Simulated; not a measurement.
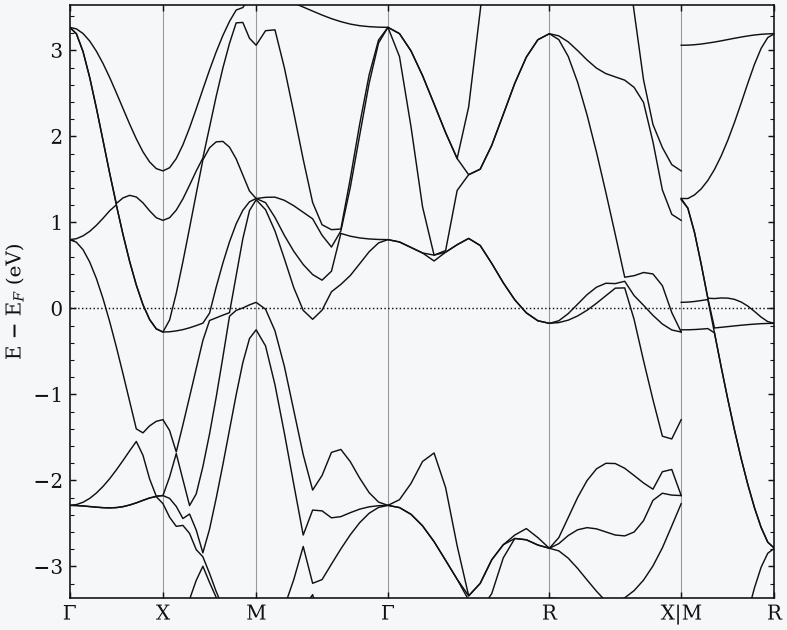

What does this figure show?

Band structure of CsCl-type NbRu, space group Pm-3m, 2 atoms in the cell (cubic a = 3.184 Å). Method: BLYP, built-in PAW, no spin polarisation, no spin-orbit coupling, 8×8×8 k mesh, 420 eV cutoff, Fermi-Dirac smearing of 0.05 eV. Energies are counted from the Fermi level.

A metal: bands cross the Fermi level along this path. At X the nearest levels lie 0.28 eV below and 1.02 eV above the Fermi level.

The PAW data sets were made with another functional. With so many states at the Fermi level a magnetic or distorted state may lie lower. The k mesh is thin for a metal, so its Fermi level is uncertain. The cell is at 7 GPa in this functional. Bands are joined in order of energy, so crossings between the computed points show as kinks or gaps.

Cost: the BLYP band structure behind this (2 atoms in its input) took 1.8 s on 2 threads of Arm Neoverse V1, with a peak memory of 0.32 GiB. The host was shared, and the program was a development build.
